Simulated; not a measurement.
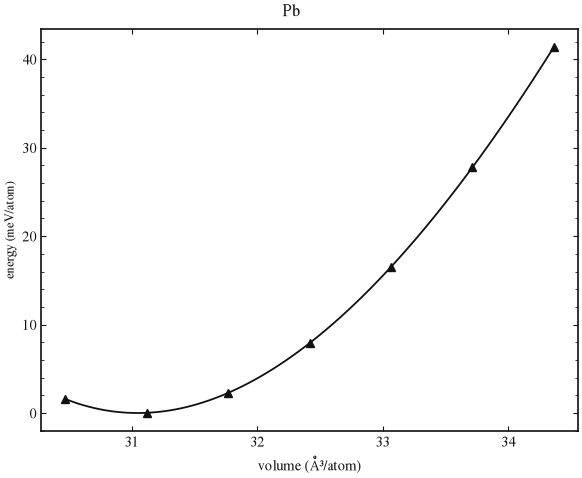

Plotted: energy against volume for Pb, space group C2/m (No. 12).

Cell as given: a = 3.507 Å, b = 3.507 Å, c = 6.452 Å, α = 106.51°, β = 106.51°, γ = 59.89°; 2 atoms.

Calculation: plane-wave DFT, no spin polarisation; energies at scaled volumes of the given cell, shape and fractions fixed, counted from the fit's minimum, third-order Birch-Murnaghan fit. Level: PBEsol.

k mesh 9×9×5; occupations Fermi–Dirac; smearing width 0.05 eV; potentials built-in PAW; wave cutoff 420 eV; density cutoff 1680 eV.

This calculation gives: equilibrium volume 31.05 Å³/atom and bulk modulus 45.6 GPa.

Now the level changes from PBEsol to r2SCAN. The second calculation uses wave cutoff 500.0 eV. What happens?

The equilibrium volume rises from 31.05 to 32.13 Å³/atom (+3.5 %) and the bulk modulus falls from 45.6 to 42.7 GPa (−6.4 %).

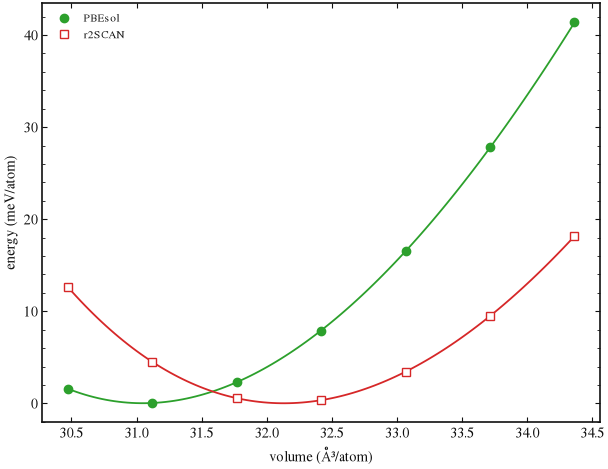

The two results together.

For both, limits of the calculation: spin-orbit coupling left out, heavy elements; shape and atomic fractions are frozen while scaling, which makes layered, chain and framework solids too stiff.

V0 and the bulk modulus come from third-order Birch–Murnaghan fits.

Wall times with 2 atoms in the input: PBEsol single point (7 runs), 5.7 to 9.5 s each; r2SCAN single point (7 runs), 15 to 20 s each; PBEsol equation of state, 49 s; r2SCAN equation of state, 1.9 min. They ran on 2 threads of Intel Xeon at 2.5 GHz (Skylake/Cascade Lake). Each time covers all that its run computed. The hosts were shared, and the program was a development build.
